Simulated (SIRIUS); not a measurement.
## Pt: 7 runs along one coordinate

System: Pt (Im-3m, 1 atom in the cell).
Method: Kohn-Sham DFT of a periodic cell, PBE, dojo-sr-pbe-0.4.1-standard, no spin polarisation (SIRIUS 7.10.0).

The 7 runs differ only in the geometry, by an even scaling of the cell at fixed fractional positions. The structure derives from a Materials Project entry.

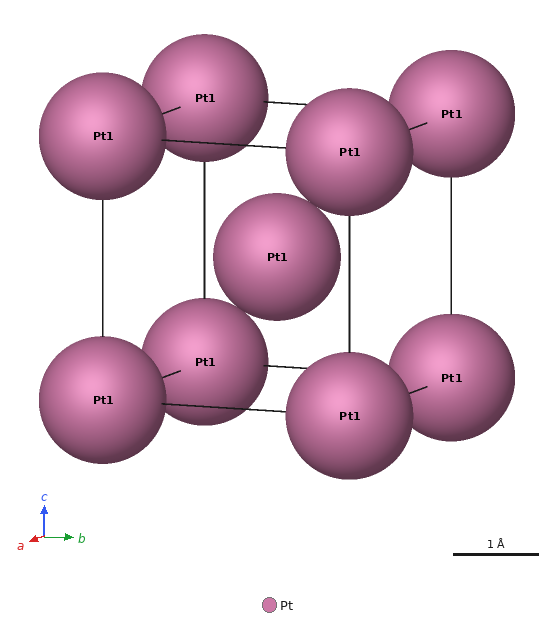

Figure 1. The structure of run 4 (spheres-only view of the cell 2 times as large as that of the calculation, set on its symmetry axes, seen slightly off an axis; atoms are numbered from 1 in the order of the input).

**Input of run 4**
```
{
  "control": {
    "processing_unit": "cpu",
    "verbosity": 2,
    "num_bands_to_print": 16,
    "print_forces": true,
    "print_stress": true
  },
  "parameters": {
    "electronic_structure_method": "pseudopotential",
    "xc_functionals": ["XC_GGA_X_PBE", "XC_GGA_C_PBE"],
    "gk_cutoff": 9.2,
    "pw_cutoff": 18.4,
    "ngridk": [12, 12, 12],
    "shiftk": [0, 0, 0],
    "smearing": "fermi_dirac",
    "smearing_width": 0.0018374661,
    "num_bands": 16,
    "num_mag_dims": 0,
    "num_dft_iter": 100,
    "energy_tol": 1e-08,
    "density_tol": 1e-06
  },
  "iterative_solver": {
    "type": "davidson",
    "min_tolerance": 1e-10
  },
  "mixer": {
    "type": "anderson",
    "beta": 0.7,
    "max_history": 8
  },
  "settings": {
    "tol_ne": 1e-10
  },
  "unit_cell": {
    "lattice_vectors": [
      [-2.993741921155, 2.993741921155, 2.993741921155],
      [2.993741921155, -2.993741921155, 2.993741921155],
      [2.993741921155, 2.993741921155, -2.993741921155]
    ],
    "atom_coordinate_units": "lattice",
    "atom_types": ["Pt"],
    "atom_files": {
      "Pt": "Pt.json"
    },
    "atoms": {
      "Pt": [
        [0.0, 0.0, 0.0]
      ]
    }
  }
}
```

Command:
```bash
upf_to_json Pt.upf
OMP_NUM_THREADS=1 sirius.scf --input=sirius.json --output=out.json --task=0
```

Lattice vectors (Å) and fractional positions of run 4:
```
  -1.584220    1.584220    1.584220
   1.584220   -1.584220    1.584220
   1.584220    1.584220   -1.584220
Pt  0.000000  0.000000  0.000000
```

Run 3 has the same physical settings and fractional positions; its lattice vectors (Å) are:
```
  -1.573587    1.573587    1.573587
   1.573587   -1.573587    1.573587
   1.573587    1.573587   -1.573587
```

**Results, with one run withheld**

| run | volume per atom (Å³) | free energy per atom, from the lowest run given (meV) | pressure (GPa) |
| --- | --- | --- | --- |
| 1 | 14.950 | 36.63 | 15.12 |
| 2 | 15.268 | 13.01 | 8.75 |
| 3 | 15.586 | ? | ? |
| 4 | 15.904 | 0.00 | −1.80 |
| 5 | 16.222 | 7.91 | −6.13 |
| 6 | 16.540 | 23.89 | −9.93 |
| 7 | 16.858 | 46.93 | −13.26 |

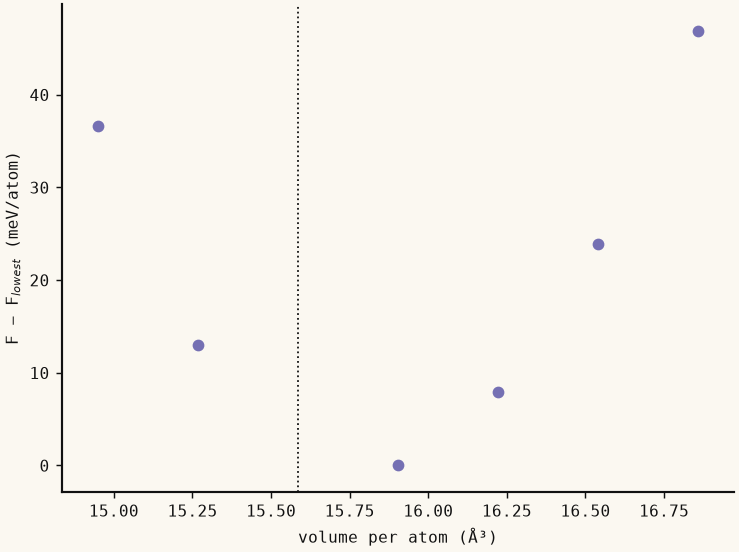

Figure 2. Free energy per atom of the runs given; the dotted line marks run 3.

Fit the runs given and predict run 3.

A cubic polynomial in V^(−2/3) (the Birch–Murnaghan form), fitted to the 6 runs given, misses them by at most 0.01 meV per atom. With x = V^(−2/3) − 0.15793 Å⁻², it reads F = 0.36465 − 2071.2 x + 1.0426e+06 x² + 4.7564e+06 x³ (meV per atom). At run 3 it gives 1.28 meV per atom, and the run itself gives 1.28. The slope of the fit gives a pressure −dF/dV of 3.16 GPa there, and the run prints 3.14 GPa. The fit has its minimum at 15.785 Å³ per atom, where V d²F/dV² gives 241 GPa: the bulk modulus at this level, since symmetry fixes the shape and the positions.

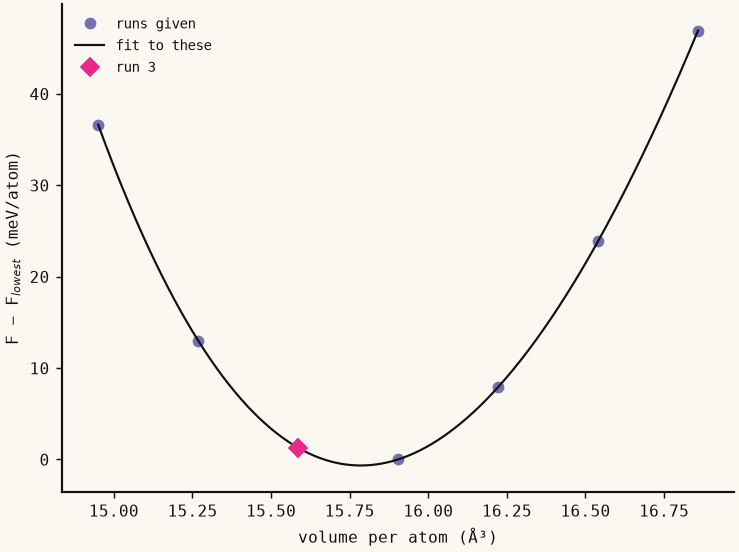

Figure 3. The fit and the withheld run.

**Some lines of the output (run 3)**
```
[...]
[find] Total energy                   :    -130.58912501 (Ha),    -261.17825002 (Ry)
[find] Free energy (E-TS)             :    -130.58934414 (Ha),    -261.17868828 (Ry)
[find] Efermi                         :       0.81914977
[find] Total energy                   :    -130.58912499 (Ha),    -261.17824998 (Ry)
[find] Free energy (E-TS)             :    -130.58934417 (Ha),    -261.17868834 (Ry)
[find] Efermi                         :       0.81912540
[find] Total energy                   :    -130.58912501 (Ha),    -261.17825001 (Ry)
[find] Efermi                         :       0.81913218
[find] Total energy                   :    -130.58912500 (Ha),    -261.17825001 (Ry)
[find] Efermi                         :       0.81913019
[find] Efermi                         :       0.81913017
[find] Efermi                         :       0.81913021
[find] Efermi                         :       0.81913025
[find] Efermi                         :       0.81913023
```

Notes: Spin–orbit coupling is left out, which matters for Pt.

Timing: 7 timed runs behind this (PBE single point) needed 23 to 36 s of wall time each (median 32 s), on one thread of Arm Neoverse V2. The hosts were shared, so the times are rough.
